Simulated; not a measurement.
AlGa3N4 (charge +10): single-point calculation

- system: AlGa3N4 (8 atoms in the cell, total charge +10)
- method: DFT, PBEsol, plane waves, PAW, no spin polarisation

The structure derives from a Materials Project entry. Some settings of this run were made unusual or wrong on purpose.

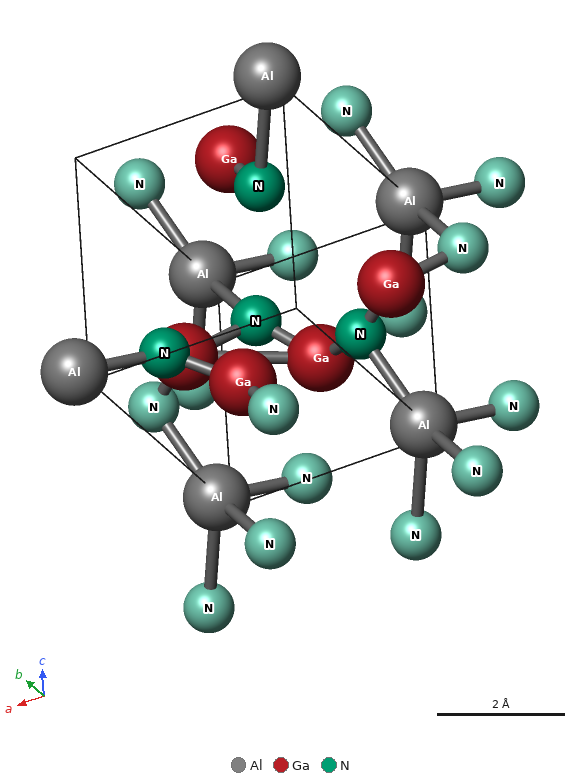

Fig. 1: The structure (ball-and-stick view of the cell of the calculation, seen at an oblique angle; neighbours outside the cell are drawn fainter). An atom can appear more than once, as a periodic image.

## Input
```yaml
crystal:
  lattice:
    - [3.9371310775, -0.0371873133, 0.1301911322]
    - [-0.0371873133, 4.1568034861, 0.0865100645]
    - [0.1301911322, 0.0865100645, 4.243428893]
  atoms:
    - { symbol: Al, position: [0.0278877652, 0.0635710264, 0.0145468225] }
    - { symbol: Ga, position: [0.5296701859, 0.5980257806, 0.0673590948] }
    - { symbol: Ga, position: [0.4942104999, 0.0651659387, 0.4642118403] }
    - { symbol: Ga, position: [-0.0676428047, 0.3894642818, 0.4308086697] }
    - { symbol: "N", position: [0.7831713562, 0.7690099266, 0.185125425] }
    - { symbol: "N", position: [0.7237268881, 0.1658279558, 0.6498062246] }
    - { symbol: "N", position: [0.3193512316, 0.7144377072, 0.8113694474] }
    - { symbol: "N", position: [0.1896248778, 0.2344973829, 0.3767724758] }
basis:
  ecutwfc: 420
kpoints:
  mp_grid: { grid: [6, 6, 6] }
hamiltonian:
  xc: pbesol
scf:
  occupations: { method: gaussian, width: 0.05 }
  max_iter: 100
output:
  forces: true
  eigenvalues: true
  stress: true
total_charge: 10
```

Command:
```bash
dft run input.yaml --threads 2 --pin off --max-ram 5120MiB --backend cpu --events-out ev --progress --plain --runs-dir out
```

## Log
```
Engine: dft, x86_64-unknown-linux-gnu
Pseudopotentials: kind: paw
Pseudopotential: Al, paw, valence charge 3, recommended cutoff 420 eV (normal), Al.paw
Pseudopotential: Ga, paw, valence charge 13, recommended cutoff 420 eV (normal), Ga.paw
Pseudopotential: N, paw, valence charge 5, recommended cutoff 420 eV (normal), N.paw
Functional definition: PBEsol
  exchange = pbesol_x
  correlation = pbesol_c
Crystal: 8 atoms, lattice volume = 69.341 Å³
Basis set: ecut = 420 eV, 1355 PW (Γ), exchange–correlation on 54×60×60 points (8 copies of the dense FFT grid, shifted against one another)
Bands: 34, of which v1, the nominal top of the filled ones, is band 26 counted from 1 (25 counted from 0)
Symmetry: 1 space group operations
Space group: P1 (ITA 1), of the structure as read, at distance tolerance 4.1e-5 Å
k-points: 112 of 216 (time reversal used)
Non-local potential: Al, projectors of the file, l = 0: 2, l = 1: 2, l = 2: 1
Non-local potential: Ga, projectors of the file, l = 0: 2, l = 1: 2, l = 2: 3, l = 3: 1
Non-local potential: N, projectors of the file, l = 0: 2, l = 1: 2, l = 2: 1
PAW form: soft (Blöchl's): semilocal exchange-correlation on the pseudo side does not see the compensation charge
PAW frozen core: Al, regenerated for the run's functional, and the local potential with it (the file was generated under x = pbe(κ = 0.804, μ = 0.2195149727645171), c = pbe(β = 0.06672455060314922))
PAW frozen core: Ga, regenerated for the run's functional, and the local potential with it (the file was generated under x = pbe(κ = 0.804, μ = 0.2195149727645171), c = pbe(β = 0.06672455060314922))
PAW frozen core: N, regenerated for the run's functional, and the local potential with it (the file was generated under x = pbe(κ = 0.804, μ = 0.2195149727645171), c = pbe(β = 0.06672455060314922))
PAW one-centre angular grid: Al, 110 points (default); XC on 64 Gauss nodes
PAW one-centre angular grid: Ga, 590 points (default); XC on 64 Gauss nodes
PAW one-centre angular grid: N, 110 points (default); XC on 64 Gauss nodes
Initial density: superposition of atomic densities (neutral atoms scaled as one to the charged cell's electrons: chi_scale 0, normalization atom), corrected by the library's trained network
Initial wavefunctions: pseudopotential atomic-orbital guess
Functional: x = pbesol(κ = 0.804, μ = 0.12345679012345678), c = pbesol(β = 0.046)
SCF iter   1: F=—  HF=-13455.998749 eV  |F-HF|=—  |Δ(HF+E_count)|=         —  Δρ=7.11e-1  dr2=3.31e2  ethr=1.77e-3  ⟨swp⟩=6.2  Hψ=21048  notcnv=0  defer=14
preconditioner: auto → Kerker (q_TF=auto, 2.601 Å⁻¹)  [metal: Δε(μ)=0.007 eV  Ē_g=12.947 eV  σ=0.050 eV  W_gap=0.08  n_scr=20 (ndim 8)  ℏωp=20.9 eV  f_vac=0.000  D(μ)=1.65/eV (n_scr^D=8)]
SCF iter   2: F=—  HF=-13365.040458 eV  |F-HF|=—  |Δ(HF+E_count)|=    9.10e1  Δρ=3.25e-1  dr2=8.89e1  ethr=1.77e-3  ⟨swp⟩=5.7  Hψ=14344  notcnv=0  defer=238
SCF iter   3: F=—  HF=-13346.904925 eV  |F-HF|=—  |Δ(HF+E_count)|=    1.81e1  Δρ=2.71e-1  dr2=6.66e1  ethr=1.77e-3  ⟨swp⟩=4.0  Hψ=12186  notcnv=0  defer=336
SCF iter   4: F=—  HF=-13342.284725 eV  |F-HF|=—  |Δ(HF+E_count)|=    4.62e0  Δρ=1.21e-1  dr2=1.33e1  ethr=1.77e-3  ⟨swp⟩=3.3  Hψ=8697  notcnv=0  defer=336
SCF iter   5: F=—  HF=-13342.643742 eV  |F-HF|=—  |Δ(HF+E_count)|=   3.59e-1  Δρ=8.33e-2  dr2=8.23e0  ethr=1.77e-3  ⟨swp⟩=4.0  Hψ=8027  notcnv=0  defer=336
SCF iter   6: F=—  HF=-13341.982631 eV  |F-HF|=—  |Δ(HF+E_count)|=   6.61e-1  Δρ=4.14e-2  dr2=8.24e-1  ethr=1.77e-3  ⟨swp⟩=3.0  Hψ=8411  notcnv=0  defer=336
SCF iter   7: F=—  HF=-13341.790664 eV  |F-HF|=—  |Δ(HF+E_count)|=   1.92e-1  Δρ=2.02e-2  dr2=1.97e-1  ethr=1.58e-3  ⟨swp⟩=2.7  Hψ=7204  notcnv=0  defer=336
SCF iter   8: F=—  HF=-13341.754587 eV  |F-HF|=—  |Δ(HF+E_count)|=   3.61e-2  Δρ=1.08e-2  dr2=6.57e-2  ethr=3.80e-4  ⟨swp⟩=2.4  Hψ=7330  notcnv=0  defer=336
SCF iter   9: F=—  HF=-13341.744138 eV  |F-HF|=—  |Δ(HF+E_count)|=   1.04e-2  Δρ=5.02e-3  dr2=2.31e-2  ethr=1.26e-4  ⟨swp⟩=2.0  Hψ=6720  notcnv=0  defer=336
SCF iter  10: F=—  HF=-13341.743626 eV  |F-HF|=—  |Δ(HF+E_count)|=   5.12e-4  Δρ=1.89e-3  dr2=4.00e-3  ethr=4.44e-5  ⟨swp⟩=2.1  Hψ=5616  notcnv=0  defer=336
SCF iter  11: F=—  HF=-13341.744235 eV  |F-HF|=—  |Δ(HF+E_count)|=   6.09e-4  Δρ=1.13e-3  dr2=1.05e-3  ethr=7.68e-6  ⟨swp⟩=2.0  Hψ=6119  notcnv=0  defer=336
SCF iter  12: F=—  HF=-13341.744106 eV  |F-HF|=—  |Δ(HF+E_count)|=   1.29e-4  Δρ=5.10e-4  dr2=2.11e-4  ethr=2.03e-6  ⟨swp⟩=2.0  Hψ=5950  notcnv=0  defer=336
SCF iter  13: F=—  HF=-13341.744150 eV  |F-HF|=—  |Δ(HF+E_count)|=   4.36e-5  Δρ=1.62e-4  dr2=2.66e-5  ethr=4.05e-7  ⟨swp⟩=2.0  Hψ=6026  notcnv=0  defer=336
SCF iter  14: F=—  HF=-13341.744174 eV  |F-HF|=—  |Δ(HF+E_count)|=   2.41e-5  Δρ=6.97e-5  dr2=4.23e-6  ethr=5.12e-8  ⟨swp⟩=2.6  Hψ=5947  notcnv=0  defer=336
SCF iter  15: F=—  HF=-13341.744175 eV  |F-HF|=—  |Δ(HF+E_count)|=   1.19e-6  Δρ=1.54e-5  dr2=3.59e-7  ethr=8.14e-9  ⟨swp⟩=2.3  Hψ=5985  notcnv=0  defer=336
SCF iter  16: F=-13341.744175 eV  HF=-13341.744175 eV  |F-HF|=5.37e-10  |Δ(HF+E_count)|=   2.01e-7  Δρ=8.55e-6  dr2=9.07e-8  ethr=1.92e-10  ⟨swp⟩=14.0  Hψ=24317  notcnv=0
SCF 1 converged in 16 iterations: F = -13341.744175 eV  dr2 = 9.07e-8
  greatest PAW one-centre occupation: 0.993 electrons in one spin orbital (limit 2), on the Ga atom at site 2 (counted from 0), in its partial waves of l = 2
```

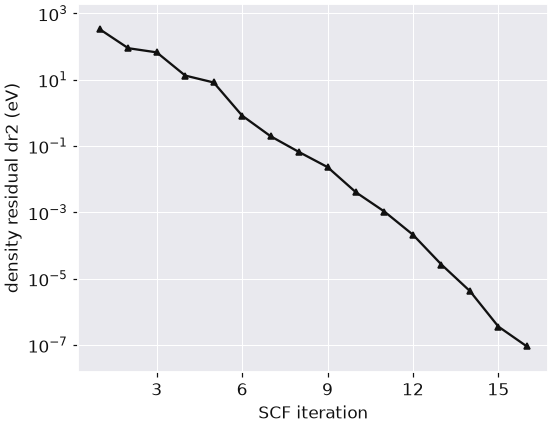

Fig. 2: Convergence of the self-consistent field: density residual dr2 against the SCF iteration. The residual falls at every step.

```
SCF converged after 16 iterations
Free energy (F): -13341.744175 eV
Harris-Foulkes:  -13341.744175 eV  (|F-HF|=5.37e-10)
Internal energy: -13341.740318 eV  (E = F + TS)
E sigma→0 (E₀):  -13341.742246 eV
Entropy (-TS):   -0.003858 eV (-0.482 meV/atom)
Fermi energy:    8.503203 eV
--- Per-component energies (eV) ---
  E_band       = -71.137252
  E_kinetic    = 781.423670
  E_local      = -6765.283038  (includes V_loc(G=0)·N_el)
  E_nonlocal   = 1438.869013
  E_hartree    = 3051.416221
  E_xc         = -404.471364
  E_vxc        = -403.496912  (∫ρ·V_xc dr)
  E_paw        = -6738.035040  (= ΣΔE_a)
  E_vpaw       = -1225.475208  (= ΣTr[D̂ρ^β])
  E_aug_tail   = -0.000089  (compensation charges beyond the density's cutoff)
  E_ewald      = -4708.380160
  E_core_change = 2.720468  (= ΣΔE_core)
  E_smearing   = -0.003858  (= −TS)
  E_closure    = -0.000000  (closes the sum)
  E_deformation_potential = 229.601586  (in the stress; not in F)
  Σ components = -13341.744175   (vs F -13341.744175, Δ=0.00e0)
--- Forces (eV/Å), atoms counted from 1 ---
  atom   1  Al     3.93951093     3.62704301    -7.53634869
  atom   2  Ga   -16.07752653   -24.77533226    -3.12998137
  atom   3  Ga   -18.19641039   -26.33245566   -18.13294838
  atom   4  Ga   -37.65754775    50.45908970     6.07036799
  atom   5  N     22.09650126    13.50532763    15.81954699
  atom   6  N     19.24978653     2.48037372    36.18194142
  atom   7  N    -10.40723171     4.22713599   -15.09458828
  atom   8  N     37.05296438   -23.19111513   -14.17774756
  max |Σ_I F_I| component: 2.42e-4 eV/Å
--- Stress (GPa, compression-positive) ---
      502.442964     -12.574164      88.503668
      -12.574166     314.867097      12.793973
       88.503667      12.793971     299.486205
  P = ⅓ Tr σ = 372.2654 GPa (3722.654 kbar)
--- Band table (eV; the first three rows and the last of 112) ---
  k-point 0: bands = ["-10.1242", "-9.5174", "-7.8169", "-6.3236", "-5.7678", "-5.2206", "-4.8405", "-4.6744", "-3.9743", "-3.3701", "-3.2138", "-3.0475", "-2.8362", "-2.7422", "-2.3002", "-2.2679", "-1.2008", "-0.8159", "0.0371", "4.1952", "5.5531", "6.3492", "6.6886", "7.2509", "7.3584", "8.0620", "8.5876", "8.8353", "10.0551", "10.1308", "11.0668", "14.8564", "17.7914", "19.3527"]
  k-point 1: bands = ["-10.1069", "-9.5210", "-7.8145", "-6.3250", "-5.7679", "-5.2217", "-4.8432", "-4.6727", "-3.9808", "-3.3470", "-3.2003", "-3.0425", "-2.8370", "-2.7367", "-2.3344", "-2.2837", "-1.3124", "-0.7579", "0.0718", "4.1967", "5.6187", "6.3749", "6.6349", "7.1593", "7.4334", "8.1274", "8.3917", "8.9256", "9.8955", "10.1318", "10.9549", "15.1317", "18.0516", "19.4432"]
  k-point 2: bands = ["-10.0711", "-9.5292", "-7.8097", "-6.3278", "-5.7683", "-5.2239", "-4.8491", "-4.6694", "-3.9918", "-3.3034", "-3.1678", "-3.0353", "-2.8205", "-2.7174", "-2.4444", "-2.2997", "-1.5092", "-0.6696", "0.1505", "4.2000", "5.7878", "6.1963", "6.7110", "6.9312", "7.6485", "8.1363", "8.3443", "8.9687", "9.5214", "10.1291", "10.6946", "15.7250", "18.6304", "19.5999"]
  k-point 111: bands = ["-9.8480", "-9.5173", "-7.7077", "-6.4144", "-5.7169", "-5.2062", "-4.9415", "-4.4603", "-4.0085", "-3.3050", "-3.2024", "-2.9863", "-2.9543", "-2.5346", "-2.3253", "-2.0516", "-1.3382", "-1.0367", "-0.8067", "3.5173", "4.3586", "4.7427", "5.5830", "7.9216", "8.3987", "8.9358", "9.4825", "9.7745", "10.1196", "10.5747", "10.8739", "17.2130", "19.3027", "19.7970"]
```

## Outcome

```json
{"quantity": "outcome", "value": "converged"}
{"quantity": "space group (tolerance 0.01 Å)", "value": "P1 (1)"}
{"quantity": "electrons treated", "value": "52"}
{"quantity": "free energy", "value": "−13341.7442 eV"}
{"quantity": "Fermi energy", "value": "8.503 eV"}
{"quantity": "gap on the k-point mesh", "value": "none (metallic)"}
{"quantity": "pressure", "value": "372.27 GPa"}
{"quantity": "largest force (length of the vector)", "value": "63.254 eV/Å"}
{"quantity": "hardware", "value": "2 threads of Intel Xeon @ 2.50GHz (Skylake/Cascade Lake), 189 GiB of memory available, shared host"}
{"quantity": "wall time", "value": "54 s (CPU time 1.7 min)"}
{"quantity": "peak memory", "value": "0.49 GiB"}
```

## Diagnosis

A setting was made wrong on purpose: a charge that the system can't hold (`total_charge`). So large a charge makes the cell unphysical, and its energy depends on the uniform background. The run converged all the same; its numbers are those of the faulty input and shouldn't be used. The cell is charged and computed with a neutralising background, so its energy and pressure depend on the cell and aren't those of a real crystal.
